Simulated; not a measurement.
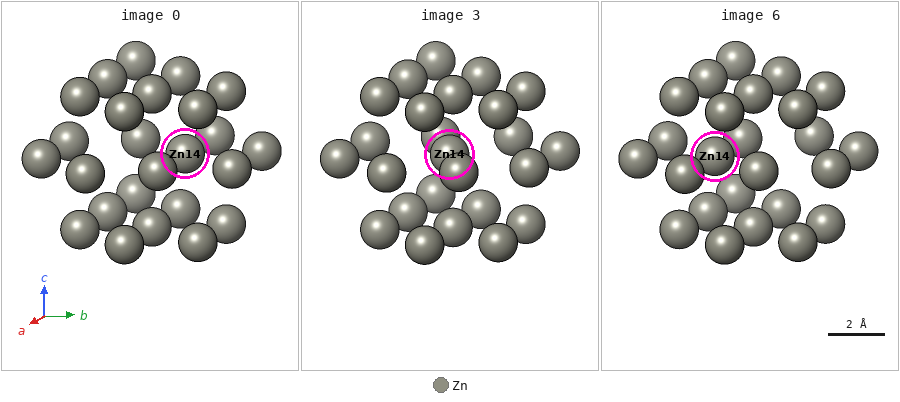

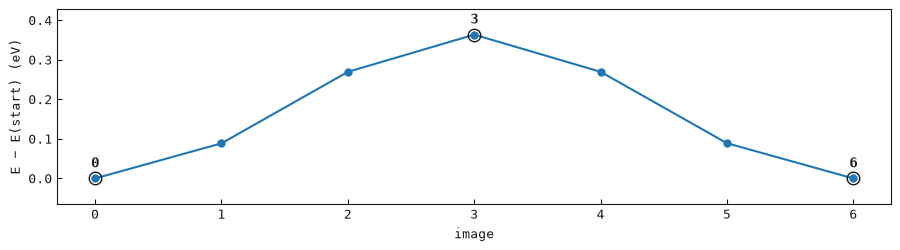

A nudged-elastic-band calculation for a defect cell of composition Zn with a Zn vacancy (17 atoms in the cell). Images are numbered from 0 (start) to 6 (end). A spheres-only model of the atoms within 4.9 Å of the middle of the path, seen slightly off an axis. The moving atom is ringed, with any periodic copies.

Level of theory: DFT, PAW plane waves, PBE. Settings: plane-wave cutoff 420 eV; k-point mesh 2 × 2 × 3; cold smearing 0.15 eV; 5 movable images; climbing image; force threshold 0.1 eV/Å; iteration limit 40.

> What happens along the path, and what is the barrier?

It is a vacancy jump: a nearby atom moves into the empty site and leaves its own site empty. A Zn atom travels furthest, 2.57 Å from end to end, along −b, on a path that bends up to 0.11 Å away from the straight line. At the highest image its nearest neighbour (Zn) is 2.47 Å away, against 2.61 Å at the start, and the surrounding atoms stand up to 0.30 Å off the mean of their end positions. The two ends have the same energy, and the highest point, image 3, lies 0.36 eV above the start. The band converged in 4 iterations. The largest component of the band force went from 1.3 to 0.075 eV/Å. The climbing image converged on the top of the path. Its curvatures weren't checked. The force threshold of 0.1 eV/Å is loose, so the barrier is approximate.

Limits of the set-up: the k-point mesh is coarse for a cell with partly filled bands; the periodic images lie only 5.0 Å apart, so the values are limited by the cell's size.

The run behind this (17 atoms in its input) needed 5.8 min of wall time on 4 threads of Arm Neoverse V1, with a peak memory of 2 GiB. Launch command: `dft run input.yaml --threads 4 --pin off --max-ram 8192MiB --backend cpu --events-out ev --progress --plain --runs-dir out`. The host was shared, so the time is rough. The program was a development build.
